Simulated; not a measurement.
**A series of single points on NiSi**

System: NiSi (4 atoms in the cell).
Method: DFT, LDA, PAW with the program's default frozen-core files, scalar-relativistic, spin-polarised.

The 5 runs differ only in the geometry, by a strain of the cell at fixed fractional positions. Against run 3, the strain is εxx = −0.01 η, εxy = η, εxz = η, εyy = −0.01 η, εyz = η and εzz = −0.01 η. The structure derives from an entry of the Crystallography Open Database.

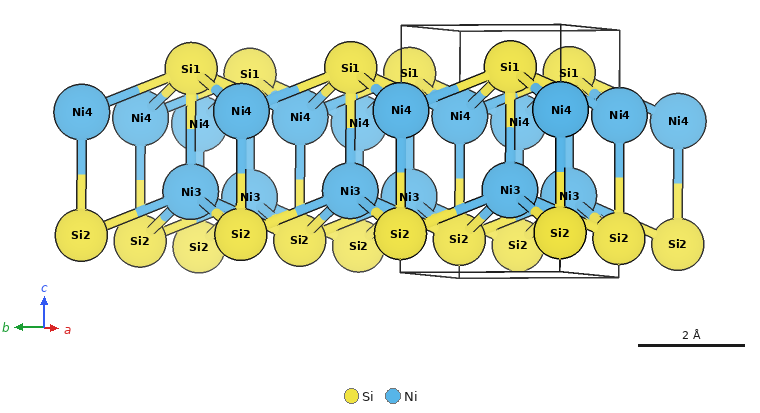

Figure 1. The structure of run 3 (ball-and-stick view of the cell of the calculation, repeated 2 × 3 × 1, seen at an oblique angle; atoms are numbered from 1 in the order of the input). An atom can appear more than once, as a periodic image.

### Input of run 3
```yaml
crystal:
  lattice:
    - [3.02662, 0.0151331, 0.0151331]
    - [0.0163675, 3.2735, 0.0163675]
    - [0.0234888, 0.0234888, 4.69776]
  atoms:
    - { symbol: Si, position: [0.5, 0.5, 0.8423] }
    - { symbol: Si, position: [0.0, 0.0, 0.1577] }
    - { symbol: Ni, position: [0.5, 0.5, 0.34422], spin: 1.5 }
    - { symbol: Ni, position: [0.0, 0.0, 0.65578], spin: 1.5 }
magnetization:
  spin_polarized: true
kpoints:
  mp_grid: { grid: [11, 10, 7] }
scf:
  occupations: { method: fermi_dirac, width: 0.05 }
hamiltonian:
  xc: lda
  pseudopotentials: { kind: paw }
output:
  forces: true
  stress: true
  eigenvalues: true
  efg: { contact_densities: true }
```

Command:
```bash
dft run input.yaml --threads 1 --pin off --max-ram 6144MiB --backend cpu --events-out ev --progress --plain --runs-dir out
```

Lattice vectors (Å) and fractional positions of run 3:
```
   3.026620    0.015133    0.015133
   0.016368    3.273500    0.016368
   0.023489    0.023489    4.697760
Si  0.500000  0.500000  0.842300
Si  0.000000  0.000000  0.157700
Ni  0.500000  0.500000  0.344220
Ni -0.000000  0.000000  0.655780
```

Run 2 differs from it as follows:
```diff
-    - [3.02662, 0.0151331, 0.0151331]
-    - [0.0163675, 3.2735, 0.0163675]
-    - [0.0234888, 0.0234888, 4.69776]
+    - [3.02662, -0.0151331, -0.0151331]
+    - [-0.0163675, 3.2735, -0.0163675]
+    - [-0.0234888, -0.0234888, 4.69776]
```

### Results, with one run withheld

```csv
run,strain parameter η (%),"free energy per atom, from the lowest run given (meV)",pressure (GPa)
1,−1.4926,3.79,−9.68
2,−0.9951,?,?
3,0.0000,0.00,−9.86
4,0.4975,3.28,−9.69
5,0.9951,8.50,−9.42
```

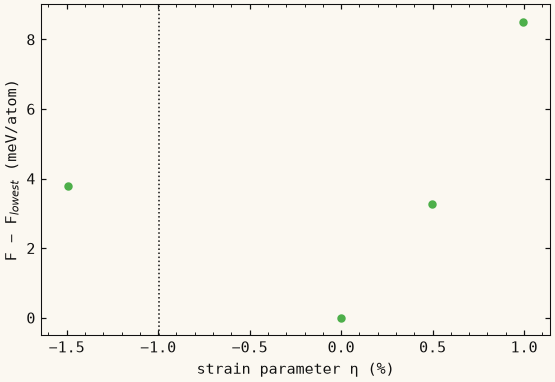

Figure 2. Free energy per atom of the runs given; the dotted line marks run 2.

Fit the runs given and predict run 2.

A quadratic polynomial in the coordinate, fitted to the 4 runs given, misses them by at most 0.08 meV per atom. With x = η − 0.0000, it reads F = 0.055166 + 4.1123 x + 4.4291 x² (meV per atom). At run 2 it gives 0.35 meV per atom, and the run itself gives 0.06. The fit has its minimum at η = −0.4642 %.

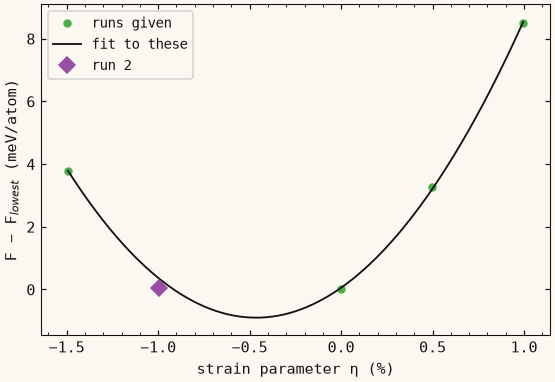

Figure 3. The fit and the withheld run.

### Output, shortened to warnings, some set-up lines, iterations and results (run 2)
```
WARN: the starting moments were not kept: the SCF closed with an absolute magnetisation of 1.2e-6 μB, where they sum to 3 μB in size (2 sites). That is at most 0.1 of that sum. Measured as dr2_m measures the in/out step, that magnetisation stands 7.9e-13 eV from none, at or under the dr2_threshold of 1.0e-7 eV: it is no larger than a step whose dr2_m would equal this threshold. The system may …
Basis set: ecut = 420 eV, 915 PW (Γ)
Symmetry: 2 space group operations
k-points: 386 of 770
Initial density: superposition of atomic densities (chi_scale 0.1, normalization cell)
[...]
SCF iter   1: F=—  HF=-12764.232288 eV  |F-HF|=—  |Δ(HF+E_count)|=         —  Δρ=1.73e-1 (↑1.73e-1 ↓1.05e-1)  dr2=1.80e0  dr2_m=7.98e0  M=0.078 μB ∫|m|=0.277 μB  β_m=0.30  …
SCF iter   2: F=—  HF=-12763.402186 eV  |F-HF|=—  |Δ(HF+E_count)|=   8.30e-1  Δρ=1.16e-1 (↑8.10e-2 ↓1.16e-1)  dr2=8.91e-1  dr2_m=4.04e0  M=0.090 μB ∫|m|=0.221 μB  β_m=0.53  …
SCF iter   3: F=—  HF=-12765.838674 eV  |F-HF|=—  |Δ(HF+E_count)|=    2.44e0  Δρ=5.54e-2 (↑5.54e-2 ↓3.57e-2)  dr2=2.58e-1  dr2_m=8.28e-1  M=0.042 μB ∫|m|=0.117 μB  β_m=0.68  …
SCF iter   4: F=—  HF=-12766.314845 eV  |F-HF|=—  |Δ(HF+E_count)|=   4.76e-1  Δρ=2.50e-2 (↑2.03e-2 ↓2.50e-2)  dr2=9.27e-1  dr2_m=2.58e-3  M=0.001 μB ∫|m|=0.019 μB  β_m=0.69  …
SCF iter   5: F=—  HF=-12766.174187 eV  |F-HF|=—  |Δ(HF+E_count)|=   1.41e-1  Δρ=5.76e-3 (↑4.16e-3 ↓5.76e-3)  dr2=2.13e-2  dr2_m=3.98e-4  M=-0.002 μB ∫|m|=0.002 μB  β_m=0.85  …
SCF iter   6: F=—  HF=-12766.184260 eV  |F-HF|=—  |Δ(HF+E_count)|=   1.01e-2  Δρ=9.73e-4 (↑9.73e-4 ↓6.73e-4)  dr2=1.41e-3  dr2_m=1.55e-4  M=0.001 μB ∫|m|=0.002 μB  β_m=0.92  …
SCF iter   7: F=—  HF=-12766.184356 eV  |F-HF|=—  |Δ(HF+E_count)|=   9.58e-5  Δρ=5.39e-4 (↑5.39e-4 ↓3.33e-4)  dr2=2.33e-4  dr2_m=5.25e-6  M=0.000 μB ∫|m|=0.000 μB  β_m=0.96  …
SCF iter   8: F=—  HF=-12766.184399 eV  |F-HF|=—  |Δ(HF+E_count)|=   4.31e-5  Δρ=1.36e-4 (↑1.36e-4 ↓1.01e-4)  dr2=1.86e-5  dr2_m=1.61e-7  M=0.000 μB ∫|m|=0.000 μB  β_m=0.97  …
SCF iter   9: F=—  HF=-12766.184398 eV  |F-HF|=—  |Δ(HF+E_count)|=   6.19e-7  Δρ=2.31e-5 (↑1.73e-5 ↓2.31e-5)  dr2=7.52e-7  dr2_m=4.38e-9  M=-0.000 μB ∫|m|=0.000 μB  β_m=0.96  …
SCF iter  10: F=—  HF=-12766.184398 eV  |F-HF|=—  |Δ(HF+E_count)|=   2.31e-8  Δρ=1.65e-5 (↑1.60e-5 ↓1.65e-5)  dr2=4.08e-7  dr2_m=2.67e-11  M=-0.000 μB ∫|m|=0.000 μB  β_m=0.98 …
SCF iter  11: F=—  HF=-12766.184398 eV  |F-HF|=—  |Δ(HF+E_count)|=   1.78e-8  Δρ=5.73e-6 (↑5.73e-6 ↓5.35e-6)  dr2=4.26e-8  dr2_m=1.69e-11  M=-0.000 μB ∫|m|=0.000 μB  β_m=0.86 …
SCF iter  12: F=-12766.184398 eV  HF=-12766.184398 eV  |F-HF|=1.27e-8  |Δ(HF+E_count)|=   3.59e-9  Δρ=3.07e-6 (↑2.95e-6 ↓3.07e-6)  dr2=1.34e-8  dr2_m=1.88e-12  M=0.000 μB …
SCF 1 converged in 12 iterations: F = -12766.184398 eV  dr2 = 1.34e-8
WARN: the starting moments were not kept: the SCF closed with an absolute magnetisation of 1.2e-6 μB, where they sum to 3 μB in size (2 sites). That is at most 0.1 of that sum. Measured as dr2_m measures the in/out step, that magnetisation stands 7.9e-13 eV from none, at or under the dr2_threshold …
SCF converged after 12 iterations
Magnetization: 0.0000 μB (22.0000 up, 22.0000 down)
Absolute magnetization: 0.0000 μB (∫|ρ↑−ρ↓|, with the PAW one-centre terms)
Spin contamination: 0.0000 ħ² per cell (⟨S²⟩ above its minimum at these occupations)
Per-site moments (μB) at R_I (Å): [(1.0211657584700679e-7, 0.9652165035877369), (1.0211657591816809e-7, 0.9652165035877371), (-2.881173603038583e-7, 0.9652165035877369), (-2.881173603412132e-7, 0.9652165035877371)]
Free energy (F): -12766.184398 eV
Harris-Foulkes:  -12766.184398 eV  (|F-HF|=1.27e-8)
Internal energy: -12766.173040 eV  (E = F + TS)
E sigma→0 (E₀):  -12766.178719 eV
Entropy (-TS):   -0.011358 eV (-2.839 meV/atom)
Fermi energy:    15.371292 eV
--- Per-component energies (eV) ---
  E_band       = -618.516493
  E_kinetic    = 658.816426
  E_local      = -8964.025960  (includes V_loc(G=0)·N_el)
  E_nonlocal   = 1329.977144
  E_hartree    = 3869.218285
  E_xc         = -283.823984
  E_vxc        = -319.928910  (∫ρ·V_xc dr)
[...]
```

The program warns: starting moments were lost or changed.

Run times: 5 timed runs behind this (inputs of 4 atoms) needed 52 to 55 s of wall time each (median 54 s), on one thread of Intel Xeon Platinum 8488C (Sapphire Rapids). The hosts were shared, and the program was a development build.
